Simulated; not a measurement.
System: AlRu.

Input

```
crystal:
  lattice:
    - [2.9305298028, 0.0, 0.0]
    - [0.0, 2.9305298028, 0.0]
    - [0.0, 0.0, 2.9305298028]
  atoms:
    - { symbol: Ru, position: [0.5, 0.5, 0.5] }
    - { symbol: Al, position: [0.0, 0.0, 0.0] }
hamiltonian:
  xc: hse06
  pseudopotentials: { kind: paw }
kpoints:
  mp_grid: { grid: [6, 6, 6] }
scf:
  occupations: { method: fermi_dirac, width: 0.05 }
output:
  forces: true
  stress: true
  eigenvalues: true
  write_density: true
  write_potential: true
  elf: true
  volumetric_format: npy
```

Below, planes, directions and counts refer to the conventional cell (a = 2.93 Å, b = 2.93 Å, c = 2.93 Å, α = 90.00°, β = 90.00°, γ = 90.00°).

Space group Pm-3m; computed pressure about 10 GPa in this cell.

All numbers below come from Kohn-Sham DFT of a periodic cell, HSE06, built-in PAW.

Question: What will maps of the valence pseudo-density and electron localisation function show?

Answer: Al–Ru (2.54 Å): ρ at the midpoint is about 0.39 e/Å³; the ELF is about 0.35 at the midpoint.

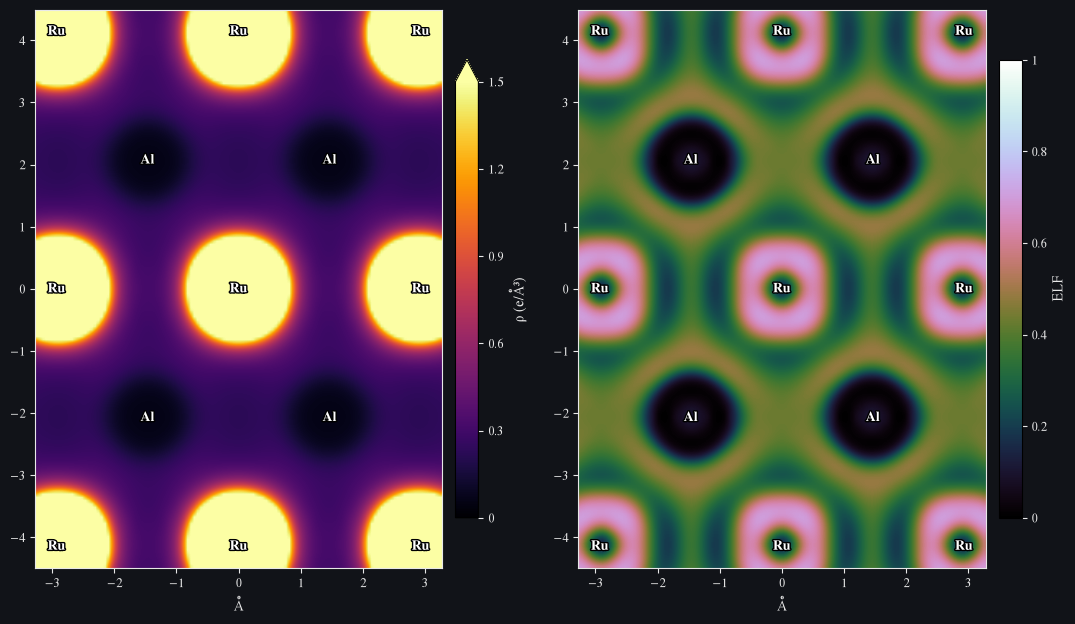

Computed valence pseudo-density and electron localisation function on the (101̄) plane of the conventional cell, in this order. 

Run time: a run of the HSE06 single point behind this (2 atoms in its input) took 26 s (wall time) on one NVIDIA H100 GPU, with 2 threads of AMD EPYC 7R13 (Zen 3). The host was shared, so the time is rough. The program was a development build.
